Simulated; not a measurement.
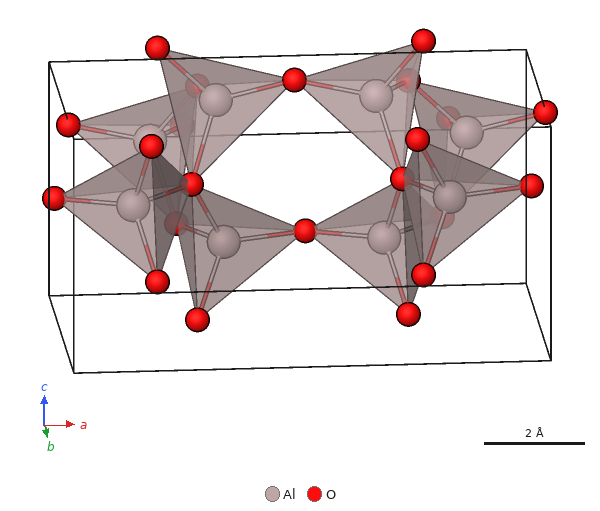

*The structure as given in the input (polyhedral view of the cell 2 times as large as that of the calculation, set on its symmetry axes, seen at an oblique angle; polyhedra are completed across the faces of the cell). An atom can appear more than once, as a periodic image.*

**Single-point calculation of Al2O3**

The run: single-point calculation of Al2O3 (Cmc2₁, 10 atoms in the cell). Method and program: DFT PBE, scalar-relativistic, plane waves, PAW, no spin polarisation.

The structure derives from a Materials Project entry. It belongs to a series of runs on one base structure; here: mixing history: 1 steps. Figures and captions count atoms from 1; the log counts them from 0 in places.

**The input**
```yaml
crystal:
  lattice:
    - [4.83555843, -2.75216853, 0.0]
    - [4.83555843, 2.75216853, 0.0]
    - [0.0, 0.0, 4.92453293]
  atoms:
    - { symbol: Al, position: [0.99232898, 0.67136322, 0.93177223] }
    - { symbol: Al, position: [0.32863678, 0.00767102, 0.93177223] }
    - { symbol: Al, position: [0.67136322, 0.99232898, 0.43177223] }
    - { symbol: Al, position: [0.00767102, 0.32863678, 0.43177223] }
    - { symbol: O, position: [0.78089821, 0.21910179, 0.4891512] }
    - { symbol: O, position: [0.89893713, 0.65883601, 0.58752217] }
    - { symbol: O, position: [0.34116399, 0.10106287, 0.58752217] }
    - { symbol: O, position: [0.65883601, 0.89893713, 0.08752217] }
    - { symbol: O, position: [0.10106287, 0.34116399, 0.08752217] }
    - { symbol: O, position: [0.21910179, 0.78089821, 0.9891512] }
basis:
  ecutwfc: 420
kpoints:
  mp_grid: { grid: [6, 6, 6] }
hamiltonian:
  xc: pbe
scf:
  occupations: { method: gaussian, width: 0.02 }
  mixing: { ndim: 1, algorithm: broyden }
  max_iter: 120
  lower_state_search: "off"
  initial_density: { chi_scale: 0, normalization: atom }
output:
  forces: true
  stress: true
  eigenvalues: true
```

Run on 2 threads of Intel Xeon @ 2.50GHz (Skylake/Cascade Lake), 189 GiB of memory available, shared host.

Command:
```bash
dft run input.yaml --threads 2 --pin off --max-ram 5120MiB --backend cpu --events-out ev --progress --plain --runs-dir out
```

**What the program printed**
```
Engine: dft, x86_64-unknown-linux-gnu
Pseudopotentials: kind: paw
Pseudopotential: Al, paw, valence charge 3, recommended cutoff 420 eV (normal), Al.paw
Pseudopotential: O, paw, valence charge 6, recommended cutoff 420 eV (normal), O.paw
Functional definition: PBE
  parameter kappa = 0.804
  parameter beta = 0.06672455060314922
  exchange = pbe_x(kappa = kappa, mu = beta*pi^2/3)
  correlation = pbe_c(beta = beta)
Crystal: 10 atoms, lattice volume = 131.074 Å³
Basis set: ecut = 420 eV, 2557 PW (Γ), exchange–correlation on 80×80×72 points (8 copies of the dense FFT grid, shifted against one another)
Bands: 34, of which v1, the nominal top of the filled ones, is band 24 counted from 1 (23 counted from 0)
Symmetry: 4 space group operations
Space group: Cmc21 (ITA 36), of the structure as read, at distance tolerance 5.1e-5 Å
k-points: 52 of 216 (time reversal used)
Non-local potential: Al, projectors of the file, l = 0: 2, l = 1: 2, l = 2: 1
Non-local potential: O, projectors of the file, l = 0: 2, l = 1: 2, l = 2: 1
PAW form: soft (Blöchl's): semilocal exchange-correlation on the pseudo side does not see the compensation charge
PAW one-centre angular grid: Al, 110 points (default); XC on 64 Gauss nodes
PAW one-centre angular grid: O, 110 points (default); XC on 64 Gauss nodes
Initial density: superposition of atomic densities (neutral atoms: chi_scale 0, normalization atom)
Initial wavefunctions: pseudopotential atomic-orbital guess
Functional: x = pbe(κ = 0.804, μ = 0.2195149727645171), c = pbe(β = 0.06672455060314922)
SCF iter   1: F=—  HF=-5580.593234 eV  |F-HF|=—  |Δ(HF+E_count)|=         —  Δρ=1.69e-1  dr2=3.80e1  ethr=3.10e-3  ⟨swp⟩=6.4  Hψ=8407  notcnv=0  defer=19
preconditioner: auto → Resta (q_TF=auto, 2.308 Å⁻¹)  ε∞=2.6  [insulator: Δε(μ)=6.944 eV  Ē_g=17.499 eV  σ=0.020 eV  W_gap=1.00  n_scr=26 (ndim 1)  ℏωp=22.5 eV  f_vac=0.022  D(μ)=0.00/eV (n_scr^D=0)  ε∞_Penn≈2.6]
SCF iter   2: F=—  HF=-5569.414277 eV  |F-HF|=—  |Δ(HF+E_count)|=    1.12e1  Δρ=5.95e-2  dr2=1.83e0  ethr=3.10e-3  ⟨swp⟩=3.7  Hψ=4847  notcnv=0  defer=137  κ⁻¹=1.0e0(r=1)
SCF iter   3: F=—  HF=-5569.117189 eV  |F-HF|=—  |Δ(HF+E_count)|=   2.97e-1  Δρ=2.68e-2  dr2=6.12e-1  ethr=3.10e-3  ⟨swp⟩=2.8  Hψ=3392  notcnv=0  defer=94  κ⁻¹=1.0e0(r=1)
automatic band count: iteration 3 solves 33 bands in place of 34: the levels show a gap, and the empty bands left out lie too high to hold charge; the band table lists the bands solved (type scf.n_extra_bands for more)
SCF iter   4: F=—  HF=-5569.074361 eV  |F-HF|=—  |Δ(HF+E_count)|=   4.28e-2  Δρ=1.22e-2  dr2=1.16e-1  ethr=1.28e-3  ⟨swp⟩=2.0  Hψ=1996  notcnv=0  defer=42  κ⁻¹=1.0e0(r=1)
automatic band count: iteration 4 solves 32 bands in place of 33: the levels show a gap, and the empty bands left out lie too high to hold charge; the band table lists the bands solved (type scf.n_extra_bands for more)
SCF iter   5: F=—  HF=-5569.096581 eV  |F-HF|=—  |Δ(HF+E_count)|=   2.22e-2  Δρ=2.26e-3  dr2=7.32e-3  ethr=2.42e-4  ⟨swp⟩=3.0  Hψ=3070  notcnv=0  defer=44  κ⁻¹=1.0e0(r=1)
SCF iter   6: F=—  HF=-5569.101931 eV  |F-HF|=—  |Δ(HF+E_count)|=   5.35e-3  Δρ=1.14e-3  dr2=1.47e-3  ethr=1.52e-5  ⟨swp⟩=2.3  Hψ=3008  notcnv=0  defer=68  κ⁻¹=1.0e0(r=1)
SCF iter   7: F=—  HF=-5569.103480 eV  |F-HF|=—  |Δ(HF+E_count)|=   1.55e-3  Δρ=6.32e-4  dr2=5.59e-4  ethr=3.07e-6  ⟨swp⟩=2.6  Hψ=2818  notcnv=0  defer=109  κ⁻¹=1.0e0(r=1)
SCF iter   8: F=—  HF=-5569.104297 eV  |F-HF|=—  |Δ(HF+E_count)|=   8.17e-4  Δρ=3.21e-4  dr2=1.77e-4  ethr=1.17e-6  ⟨swp⟩=2.1  Hψ=2398  notcnv=0  defer=57  κ⁻¹=1.0e0(r=1)
automatic band count: iteration 8 solves 31 bands in place of 32: the levels show a gap, and the empty bands left out lie too high to hold charge; the band table lists the bands solved (type scf.n_extra_bands for more)
SCF iter   9: F=—  HF=-5569.104623 eV  |F-HF|=—  |Δ(HF+E_count)|=   3.26e-4  Δρ=9.73e-5  dr2=2.35e-5  ethr=3.68e-7  ⟨swp⟩=2.0  Hψ=2591  notcnv=0  defer=57  κ⁻¹=1.0e0(r=1)
SCF iter  10: F=—  HF=-5569.104658 eV  |F-HF|=—  |Δ(HF+E_count)|=   3.50e-5  Δρ=4.31e-5  dr2=3.27e-6  ethr=4.90e-8  ⟨swp⟩=2.1  Hψ=2360  notcnv=0  defer=57  κ⁻¹=1.0e0(r=1)
SCF iter  11: F=—  HF=-5569.104662 eV  |F-HF|=—  |Δ(HF+E_count)|=   3.89e-6  Δρ=2.07e-5  dr2=8.72e-7  ethr=6.81e-9  ⟨swp⟩=2.2  Hψ=2294  notcnv=0  defer=57  κ⁻¹=1.0e0(r=1)
SCF iter  12: F=—  HF=-5569.104663 eV  |F-HF|=—  |Δ(HF+E_count)|=   1.16e-6  Δρ=1.04e-5  dr2=2.25e-7  ethr=1.82e-9  ⟨swp⟩=2.3  Hψ=2327  notcnv=0  defer=57  κ⁻¹=1.0e0(r=1)
SCF iter  13: F=-5569.104664 eV  HF=-5569.104664 eV  |F-HF|=7.59e-8  |Δ(HF+E_count)|=   3.88e-7  Δρ=4.44e-6  dr2=4.34e-8  ethr=2.08e-10  ⟨swp⟩=9.2  Hψ=7488  notcnv=0
SCF 1 converged in 13 iterations: F = -5569.104664 eV  dr2 = 4.34e-8
  greatest PAW one-centre occupation: 0.861 electrons in one spin orbital (limit 2), on the O atom at site 9 (counted from 0), in its partial waves of l = 0
```

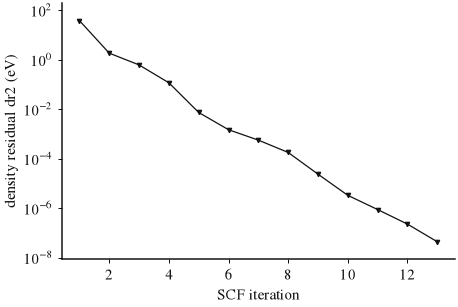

*Convergence of the self-consistent field: density residual dr2 against the SCF iteration.*

The residual falls at every step.

```
SCF converged after 13 iterations
Stability not checked: this state was not tested for a lower state beside it, because the mixer in use, unlike msr1, does not test its closes by its own steps (another_mixer; see scf.mixing.algorithm and scf.lower_state_search)
Free energy (F): -5569.104664 eV
Harris-Foulkes:  -5569.104664 eV  (|F-HF|=7.59e-8)
Internal energy: -5569.104664 eV  (E = F + TS)
E sigma→0 (E₀):  -5569.104664 eV
Fermi energy:    4.896595 eV
--- Per-component energies (eV) ---
  E_band       = -175.522431
  E_kinetic    = 1171.819229
  E_local      = -2956.767595  (includes V_loc(G=0)·N_el)
  E_nonlocal   = 328.680578
  E_hartree    = 1102.452863
  E_xc         = -608.089237
  E_vxc        = -688.775139  (∫ρ·V_xc dr)
  E_paw        = -2823.905719  (= ΣΔE_a)
  E_vpaw       = -235.395450  (= ΣTr[D̂ρ^β])
  E_aug_tail   = 0.015194  (compensation charges beyond the density's cutoff)
  E_ewald      = -1783.309977
  E_smearing   = -0.000000  (= −TS)
  E_closure    = -0.000000  (closes the sum)
  Σ components = -5569.104664   (vs F -5569.104664, Δ=0.00e0)
--- Forces (eV/Å), atoms counted from 1 ---
  atom   1  Al     0.08107370    -0.02576969    -0.02536863
  atom   2  Al    -0.08107370    -0.02576969    -0.02536863
  atom   3  Al     0.08107370     0.02576969    -0.02536863
  atom   4  Al    -0.08107370     0.02576969    -0.02536863
  atom   5  O      0.00000000     0.13970489     0.09987508
  atom   6  O      0.00122057    -0.01070554    -0.02456023
  atom   7  O     -0.00122057    -0.01070554    -0.02456023
  atom   8  O      0.00122057     0.01070554    -0.02456023
  atom   9  O     -0.00122057     0.01070554    -0.02456023
  atom  10  O      0.00000000    -0.13970489     0.09987508
  max |Σ_I F_I| component: 3.47e-5 eV/Å
--- Stress (GPa, compression-positive) ---
        4.613777       0.000000       0.000000
        0.000000       4.539761       0.000000
        0.000000       0.000000       4.699068
  P = ⅓ Tr σ = 4.6175 GPa (46.175 kbar)
--- Band table (eV; the first three rows and the last of 52) ---
  k-point 0: bands = ["-15.8985", "-14.7707", "-14.7441", "-14.6320", "-13.0594", "-13.0268", "-3.3865", "-3.1202", "-3.1099", "-1.8252", "-1.4819", "-1.3075", "-0.3928", "-0.3731", "-0.1968", "0.1973", "1.0072", "1.0477", "1.1877", "1.2904", "1.8723", "2.2492", "2.6780", "2.7205", "7.0727", "11.4078", "11.5725", "11.8907", "12.0695", "12.2632", "12.7674"]
  k-point 1: bands = ["-15.8321", "-14.8361", "-14.7587", "-14.6384", "-13.0550", "-13.0254", "-3.2983", "-3.2696", "-3.1701", "-1.7192", "-1.2712", "-1.2030", "-0.4475", "-0.2988", "-0.2482", "-0.0114", "1.0350", "1.0433", "1.1193", "1.1670", "1.9776", "2.2381", "2.6583", "2.6908", "7.4557", "11.3742", "11.5477", "11.5900", "11.7936", "12.3310", "12.4398"]
  k-point 2: bands = ["-15.6446", "-15.0736", "-14.7278", "-14.6582", "-13.0440", "-13.0256", "-3.5650", "-3.5260", "-2.5722", "-1.4630", "-1.2252", "-0.8818", "-0.6253", "-0.6009", "-0.3815", "-0.0418", "0.9972", "1.0066", "1.0547", "1.0845", "2.1698", "2.2593", "2.6150", "2.6190", "8.3742", "10.5738", "11.0756", "11.3345", "11.6929", "12.1646", "12.1827"]
  k-point 51: bands = ["-15.3141", "-15.3141", "-14.7074", "-14.7074", "-13.1191", "-13.1191", "-3.3053", "-3.3053", "-2.0151", "-2.0151", "-0.8615", "-0.8615", "-0.5443", "-0.5443", "-0.2603", "-0.2603", "0.3627", "0.3627", "1.3598", "1.3598", "1.9954", "1.9954", "2.4901", "2.4901", "10.4571", "10.4571", "10.8600", "10.8600", "11.3220", "11.3220", "12.6443"]
```

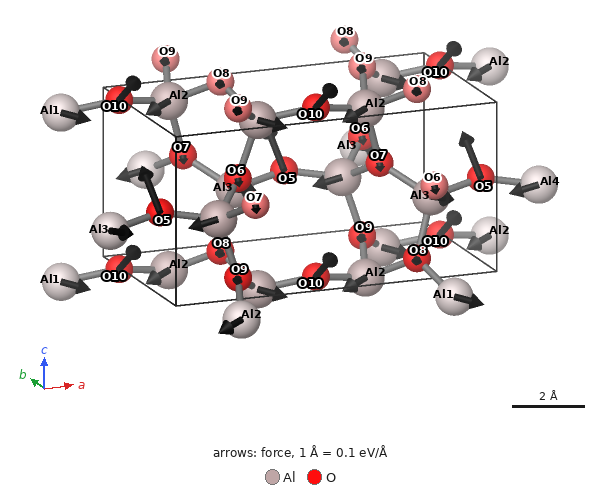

*Forces on the atoms as black arrows (ball-and-stick view of the cell 2 times as large as that of the calculation, set on its symmetry axes, seen slightly off an axis; neighbours outside the cell are drawn fainter; atoms are numbered from 1 in the order of the input).*

The largest act on O5, O10 (0.17 eV/Å); all 4 Al atoms (0.09 eV/Å). The geometry is not a stationary point of this energy.

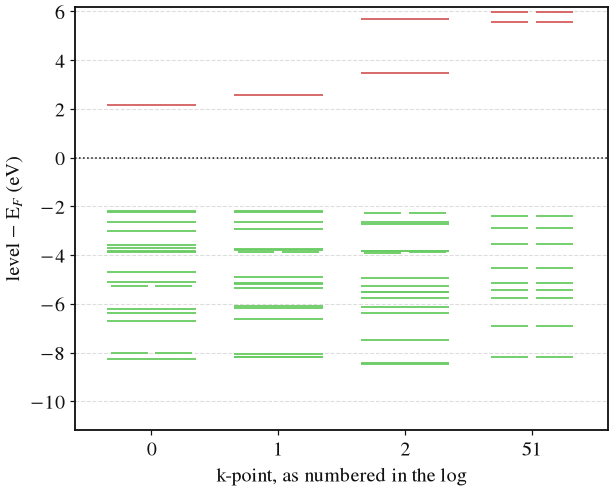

*Kohn–Sham levels near the Fermi level (dotted) at the few k-points that the log prints; levels within 0.02 eV of each other stand side by side.*

Among these points the highest filled and lowest empty levels are 4.35 eV apart, which is the gap on the mesh.

**Key numbers**

- outcome: converged
- space group (tolerance 0.01 Å): Cmc2₁ (36)
- electrons treated: 48
- free energy: −5569.1047 eV
- Fermi energy: 4.897 eV
- gap on the k-point mesh: 4.35 eV
- pressure: 4.62 GPa
- largest force (length of the vector): 0.172 eV/Å
- wall time: 28 s (CPU time 54 s)
- peak memory: 0.45 GiB
